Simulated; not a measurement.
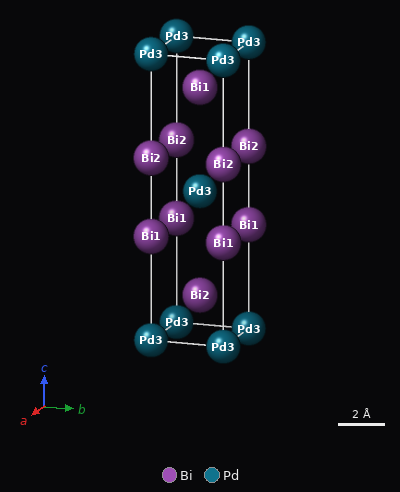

The input geometry of the first run (spheres-only view of the cell 2 times as large as that of the calculation, set on its symmetry axes, seen slightly off an axis; atoms are numbered from 1 in the order of the input).

**Bi2Pd: a failed or faulty run and its cure**

System: Bi2Pd (I4/mmm, 3 atoms in the cell).
Method of the first run: DFT PBE, scalar-relativistic, plane waves, PAW.

The structure derives from an entry of the Crystallography Open Database. Text and figures count atoms from 1; the logs count them from 0 in places.

### Input, the first run
```yaml
crystal:
  lattice:
    - [-1.681, 1.681, 6.4915]
    - [1.681, -1.681, 6.4915]
    - [1.681, 1.681, -6.4915]
  atoms:
    - { symbol: Bi, position: [0.363, 0.363, 0.0] }
    - { symbol: Bi, position: [0.637, 0.637, 0.0] }
    - { symbol: Pd, position: [0.0, 0.0, 0.0] }
  symmetry: { time_reversal: false }
basis:
  ecutwfc: 420
kpoints:
  mp_grid: { grid: [6, 6, 6] }
hamiltonian:
  xc: pbe
scf:
  occupations: { method: tetrahedron, width: 0.05 }
  max_iter: 76
output:
  forces: true
  stress: true
  eigenvalues: true
```

Launched with:
```bash
dft run input.yaml --threads 1 --pin off --max-ram 1331MiB --backend cpu --events-out ev --progress --plain --runs-dir out
```

Hardware: 1 CPU thread, shared host.

### Output (the first run)
```
Error: inconsistent input (crystal.symmetry.time_reversal, crystal.symmetry.detect): time_reversal: false is refused where crystal.symmetry.detect is not typed false — with detection left on, false cannot take time reversal from the run: detection, or the section that takes its place, decides whether it is kept; type detect: false (a key that needs symmetry detection or time reversal refuses this as the deck is read) to solve every point of the mesh, or of kpoints.list, by itself, or drop time_reversal
```

Question: What went wrong, and how is the input to be mended?

Answer: The program refused the input: “inconsistent input (crystal.symmetry.time_reversal, crystal.symmetry.detect): time_reversal: false is refused where crystal.symmetry.detect is not typed false — with detection left on, false cannot take time reversal from the run: detection, or the section that takes its place, decides whether it is kept …”

A run of the same system that converges differs from this input as follows (lines with − go, lines with + come):
```diff
-  symmetry: { time_reversal: false }
```

### Output, shortened to warnings, some set-up lines, iterations and results (the second run)
```
Warning: output.forces, output.stress, relax.cell or npt_langevin: where a Kohn–Sham band that disperses or a degenerate level is filled in part under the method tetrahedron, the forces or the stress that this run publishes need not agree with its energy (scf.occupations.method in the input reference, under Limitations); prefer a smearing scheme for the forces or the stress
Warning: scf.occupations.width is set but nothing reads it: it is the width of a smearing, and this deck's scf.occupations.method fills the bands without one; leave width out of the next deck (a restart compares it), or set method to a smearing (fermi_dirac, gaussian, methfessel_paxton, cold)
Basis set: ecut = 420 eV, 1425 PW (Γ), FFT grids on a1+a3, a2+a3, a3, exchange–correlation on 48×48×96 points (8 copies of the dense FFT grid, shifted against one another)
Symmetry: 16 space group operations
k-points: 30 of 216
Initial density: superposition of atomic densities (neutral atoms: chi_scale 0, normalization atom), corrected by the library's trained network
[...]
SCF iter   1: F=—  HF=-31766.559138 eV  |F-HF|=—  |Δ(HF+E_count)|=         —  Δρ=2.31e-3  dr2=8.19e-3  ethr=1.77e-3  ⟨swp⟩=7.1  Hψ=3708  notcnv=0
SCF iter   2: F=—  HF=-31766.560391 eV  |F-HF|=—  |Δ(HF+E_count)|=   1.25e-3  Δρ=1.23e-3  dr2=1.85e-3  ethr=1.71e-5  ⟨swp⟩=2.6  Hψ=1621  notcnv=0  defer=5
SCF iter   3: F=—  HF=-31766.560145 eV  |F-HF|=—  |Δ(HF+E_count)|=   2.47e-4  Δρ=6.97e-4  dr2=8.50e-4  ethr=3.85e-6  ⟨swp⟩=2.0  Hψ=1214  notcnv=0  defer=5
SCF iter   4: F=—  HF=-31766.560179 eV  |F-HF|=—  |Δ(HF+E_count)|=   3.47e-5  Δρ=1.56e-4  dr2=2.33e-5  ethr=1.77e-6  ⟨swp⟩=2.5  Hψ=1289  notcnv=0  defer=5
SCF iter   5: F=—  HF=-31766.560178 eV  |F-HF|=—  |Δ(HF+E_count)|=   1.31e-6  Δρ=5.15e-5  dr2=2.34e-6  ethr=4.85e-8  ⟨swp⟩=2.6  Hψ=1386  notcnv=0  defer=5
SCF iter   6: F=—  HF=-31766.560177 eV  |F-HF|=—  |Δ(HF+E_count)|=   1.32e-6  Δρ=1.16e-5  dr2=2.24e-7  ethr=4.87e-9  ⟨swp⟩=2.5  Hψ=1293  notcnv=0  defer=5
SCF iter   7: F=-31766.560177 eV  HF=-31766.560177 eV  |F-HF|=1.50e-8  |Δ(HF+E_count)|=   7.66e-8  Δρ=3.73e-6  dr2=2.83e-8  ethr=2.08e-10  ⟨swp⟩=5.2  Hψ=3134  notcnv=0
SCF 1 converged in 7 iterations: F = -31766.560177 eV  dr2 = 2.83e-8
SCF converged after 7 iterations
Stability not checked: this state was not tested for a lower state beside it, because cold or Methfessel-Paxton smearing, or corrected tetrahedra, fill the levels in a way that the test cannot read (fill_not_monotonic; see scf.lower_state_search)
Free energy (F): -31766.560177 eV
Harris-Foulkes:  -31766.560177 eV  (|F-HF|=1.50e-8)
Internal energy: -31766.559924 eV  (E = F + TS)
E sigma→0 (E₀):  -31766.560177 eV
Entropy (-TS):   -0.000253 eV (-0.084 meV/atom)
Fermi energy:    14.588808 eV
--- Per-component energies (eV) ---
  E_band       = -336.961821
  E_kinetic    = 1121.168232
  E_local      = -5467.739774  (includes V_loc(G=0)·N_el)
  E_nonlocal   = 1338.471034
  E_hartree    = 2038.179778
  E_xc         = -472.548033
  E_vxc        = -501.866710  (∫ρ·V_xc dr)
  E_paw        = -25077.735238  (= ΣΔE_a)
  E_vpaw       = -903.364004  (= ΣTr[D̂ρ^β])
  E_aug_tail   = -0.000675  (compensation charges beyond the density's cutoff)
  E_ewald      = -5246.355248
  E_smearing   = -0.000253  (= −TS)
  E_closure    = -0.000000  (closes the sum)
  Σ components = -31766.560177   (vs F -31766.560177, Δ=0.00e0)
--- Forces (eV/Å), atoms counted from 1 ---
  atom   1  Bi     0.00000000     0.00000000    -0.08261222
  atom   2  Bi     0.00000000     0.00000000     0.08261222
  atom   3  Pd     0.00000000     0.00000000    -0.00000000
  max |Σ_I F_I| component: 6.31e-30 eV/Å
--- Stress (GPa, compression-positive) ---
        3.237212       0.000000      -0.000000
        0.000000       3.237212       0.000000
        0.000000       0.000000       1.983077
  P = ⅓ Tr σ = 2.8192 GPa (28.192 kbar)
```

### The two runs side by side

| quantity | the first run | the second run |
| --- | --- | --- |
| outcome | refused | converged |
| free energy per atom (eV) | – | −10588.8534 |
| gap on the mesh (eV) | – | 0.00 |
| pressure (GPa) | – | 2.82 |
| volume per atom (Å³) | – | 24.46 |
| largest force (eV/Å) | – | 0.083 |
| SCF iterations | – | 7 |
| irreducible k-points | – | 30 |
| plane waves at Γ | – | 1425 |

Notes on the second run: Notes on the run: forces and stress from tetrahedron occupations may miss the slope of the energy. Spin–orbit coupling is left out, which matters for Bi.
